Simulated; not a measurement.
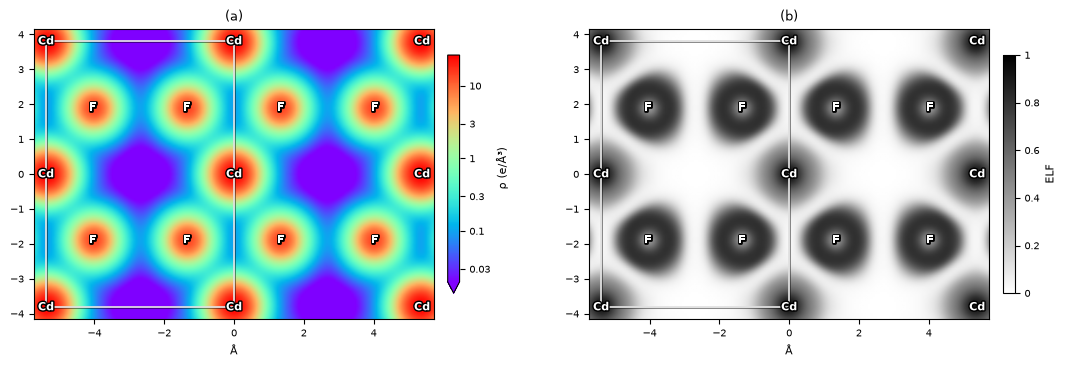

Figure. CdF2. (a) valence pseudo-density; (b) electron localisation function on the (011) plane of the conventional cell.

Space group Fm-3m; computed pressure about 5 GPa in this cell.

Method: DFT, PBE, plane-wave PAW, default files, scalar-relativistic.

In a PAW calculation such maps are meaningful between the atoms, not at the nuclei.

Q: Interpret the plot.

A: The section cuts through Cd and F sites.
Cd–F (2.33 Å): ρ is about 0.32 e/Å³ halfway; the ELF is about 0.05 at the midpoint: no shared electron pair shows on this line.
Between the atoms the lowest density in this plane is 0.007 e/Å³.
The features right at Cd lie inside the PAW spheres, where the map follows smoothed inner orbitals and isn't to be read closely.

The run behind this (3 atoms in its input) took 3 s on one thread of Arm Neoverse V2, with a peak memory of 0.34 GiB. The host was shared with other jobs. The program was a development build.
